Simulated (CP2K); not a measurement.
# Energy of CaF2 along an even scaling of the cell

System: CaF2 (Fm-3m, 3 atoms in the cell).
Method: Kohn-Sham DFT of a periodic cell, PBEsol, GTH-PBE with UZH-TZVP basis, no spin polarisation (CP2K 2026.2).

The 6 runs differ only in the geometry, by an even scaling of the cell at fixed fractional positions. The structure derives from an entry of the Crystallography Open Database.

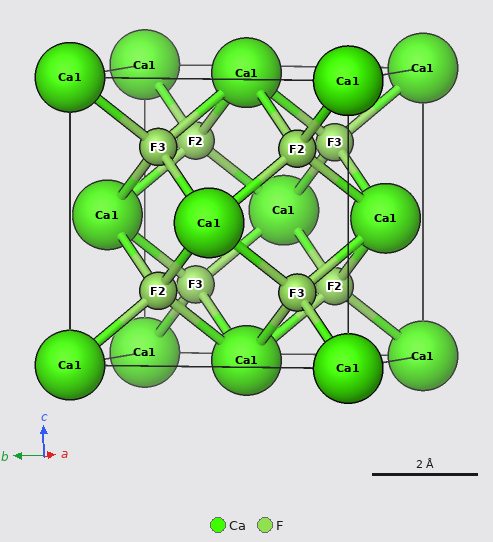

Figure 1. The structure of run 4 (ball-and-stick view of the cell 4 times as large as that of the calculation, set on its symmetry axes, seen at an oblique angle; atoms are numbered from 1 in the order of the input).

**Input of run 4**
```
&GLOBAL
  PROJECT caf2_eos
  RUN_TYPE ENERGY_FORCE
  PRINT_LEVEL LOW
&END GLOBAL
&FORCE_EVAL
  METHOD QS
  STRESS_TENSOR ANALYTICAL
  &DFT
    BASIS_SET_FILE_NAME BASIS_MOLOPT_UZH
    POTENTIAL_FILE_NAME POTENTIAL_UZH
    WFN_RESTART_FILE_NAME previous-RESTART.kp
    &MGRID
      CUTOFF 750
      REL_CUTOFF 60
      NGRIDS 4
    &END MGRID
    &QS
      METHOD GPW
      EPS_DEFAULT 1.0E-10
    &END QS
    &KPOINTS
      SCHEME MONKHORST-PACK 8 8 8
      GAMMA_CENTERED T
      SYMMETRY T
      SYMMETRY_BACKEND SPGLIB
    &END KPOINTS
    &SCF
      SCF_GUESS RESTART
      EPS_SCF 1.0E-6
      MAX_SCF 100
      ADDED_MOS 12
      CHOLESKY OFF
      EPS_EIGVAL 1.0E-7
      &DIAGONALIZATION ON
        ALGORITHM STANDARD
      &END DIAGONALIZATION
      &MIXING ON
        METHOD BROYDEN_MIXING
        ALPHA 0.4
        BETA 1.5
        NBUFFER 8
      &END MIXING
      &SMEAR ON
        METHOD FERMI_DIRAC
        ELECTRONIC_TEMPERATURE 580.23
      &END SMEAR
    &END SCF
    &XC
      &XC_FUNCTIONAL
        &GGA_X_PBE_SOL
        &END GGA_X_PBE_SOL
        &GGA_C_PBE_SOL
        &END GGA_C_PBE_SOL
      &END XC_FUNCTIONAL
    &END XC
    &PRINT
      &KPOINTS ON
      &END KPOINTS
      &MULLIKEN ON
      &END MULLIKEN
      &MO ON
        ENERGIES T
        OCCUPATION_NUMBERS T
        &EACH
          QS_SCF 0
        &END EACH
        ADD_LAST NUMERIC
      &END MO
    &END PRINT
  &END DFT
  &SUBSYS
    &CELL
      A 3.8877955818 0.0000000000 0.0000000000
      B 1.9438977909 3.3669297387 0.0000000000
      C 1.9438977909 1.1223099129 3.1743717999
      PERIODIC XYZ
    &END CELL
    &COORD
      Ca  0.0000000000 0.0000000000 0.0000000000
      F   5.8316933727 3.3669297387 2.3807788499
      F   1.9438977909 1.1223099129 0.7935929500
    &END COORD
    &KIND Ca
      BASIS_SET TZVP-MOLOPT-PBE-GTH-q10
      POTENTIAL GTH-PBE-q10
    &END KIND
    &KIND F
      BASIS_SET TZVP-MOLOPT-PBE-GTH-q7
      POTENTIAL GTH-PBE-q7
    &END KIND
    &PRINT
      &ATOMIC_COORDINATES ON
      &END ATOMIC_COORDINATES
      &CELL ON
      &END CELL
    &END PRINT
  &END SUBSYS
  &PRINT
    &FORCES ON
    &END FORCES
    &STRESS_TENSOR ON
    &END STRESS_TENSOR
  &END PRINT
&END FORCE_EVAL
```

Command:
```bash
OMP_NUM_THREADS=1 cp2k.psmp -i caf2_eos.inp -o caf2_eos.out
```

Lattice vectors (Å) and fractional positions of run 4:
```
   3.887796    0.000000    0.000000
   1.943898    3.366930    0.000000
   1.943898    1.122310    3.174372
Ca  0.000000  0.000000  0.000000
F   0.750000  0.750000  0.750000
F   0.250000  0.250000  0.250000
```

Run 3 differs from it as follows:
```diff
-      A 3.8877955818 0.0000000000 0.0000000000
-      B 1.9438977909 3.3669297387 0.0000000000
-      C 1.9438977909 1.1223099129 3.1743717999
+      A 3.8362955367 0.0000000000 0.0000000000
+      B 1.9181477683 3.3223293913 0.0000000000
+      C 1.9181477683 1.1074431305 3.1323221892
-      F   5.8316933727 3.3669297387 2.3807788499
-      F   1.9438977909 1.1223099129 0.7935929500
+      F   5.7544433050 3.3223293913 2.3492416419
+      F   1.9181477683 1.1074431305 0.7830805473
```

**Results, with one run withheld**

| run | volume per atom (Å³) | free energy per atom, from the lowest run given (meV) | pressure (GPa) | gap on the mesh (eV) |
| --- | --- | --- | --- | --- |
| 1 | 12.764 | 7.54 | 5.17 | 7.39 |
| 2 | 13.036 | 0.63 | 3.02 | 7.26 |
| 3 | 13.308 | ? | ? | ? |
| 4 | 13.851 | 0.00 | −2.15 | 6.91 |
| 5 | 14.122 | 4.83 | −3.52 | 6.80 |
| 6 | 14.394 | 11.85 | −4.74 | 6.70 |

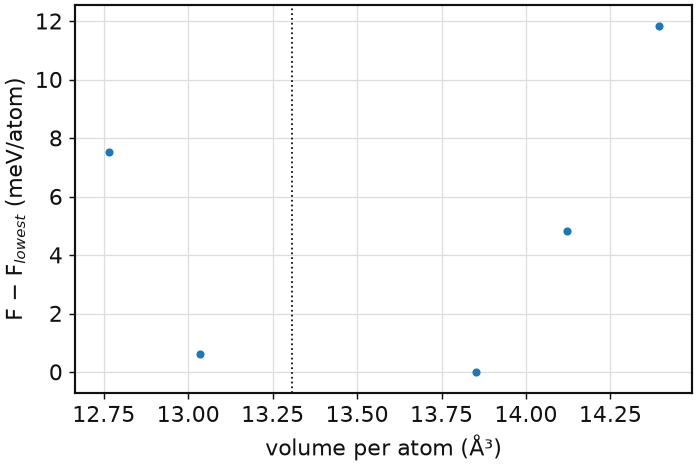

Figure 2. Free energy per atom of the runs given; the dotted line marks run 3.

Fit the runs given and predict run 3.

A cubic polynomial in V^(−2/3) (the Birch–Murnaghan form), fitted to the 5 runs given, misses them by at most 0.06 meV per atom. With x = V^(−2/3) − 0.17544 Å⁻², it reads F = −2.5093 − 695.49 x + 2.488e+05 x² + 1.7567e+06 x³ (meV per atom). At run 3 it gives −2.59 meV per atom, and the run itself gives −2.84. The slope of the fit gives a pressure −dF/dV of 0.93 GPa there, and the run prints 1.11 GPa. The two needn't agree exactly: the fit is approximate, and the printed stress carries an error of its own. The fit has its minimum at 13.450 Å³ per atom, where V d²F/dV² gives 84.8 GPa: the bulk modulus at this level, since symmetry fixes the shape and the positions. The gap on the mesh goes, without turning, from 7.39 eV in run 1 to 6.70 eV in run 6; run 3 has 7.14 eV. These are gaps of this functional on this mesh, which can miss the band edges; they aren't the measured gap.

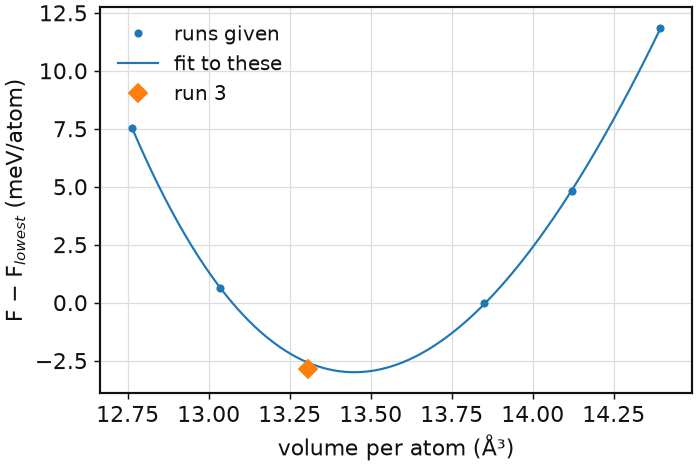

Figure 3. The fit and the withheld run.

**Some lines of the output (run 3)**
```
[...]
 MO| Band gap:            0.375167 a.u.         10.208810 eV
 MO| Band gap:            0.348746 a.u.          9.489872 eV
 MO| Band gap:            0.330009 a.u.          8.979991 eV
 MO| Band gap:            0.319593 a.u.          8.696572 eV
 MO| Band gap:            0.309416 a.u.          8.419633 eV
 MO| Band gap:            0.314846 a.u.          8.567382 eV
 MO| Band gap:            0.332146 a.u.          9.038158 eV
 MO| Band gap:            0.355355 a.u.          9.669694 eV
 MO| Band gap:            0.337208 a.u.          9.175887 eV
 MO| Band gap:            0.331020 a.u.          9.007511 eV
 MO| Band gap:            0.323838 a.u.          8.812090 eV
 MO| Band gap:            0.321728 a.u.          8.754659 eV
 MO| Band gap:            0.326746 a.u.          8.891222 eV
 MO| Band gap:            0.336090 a.u.          9.145479 eV
```

Timing: 6 timed runs behind this (PBEsol single point; inputs of 3 atoms) took 64 to 85 s of wall time each (median 71 s), on one thread of Intel Xeon Platinum 8259CL (Skylake/Cascade Lake). The hosts were shared with other jobs, which can slow a run.
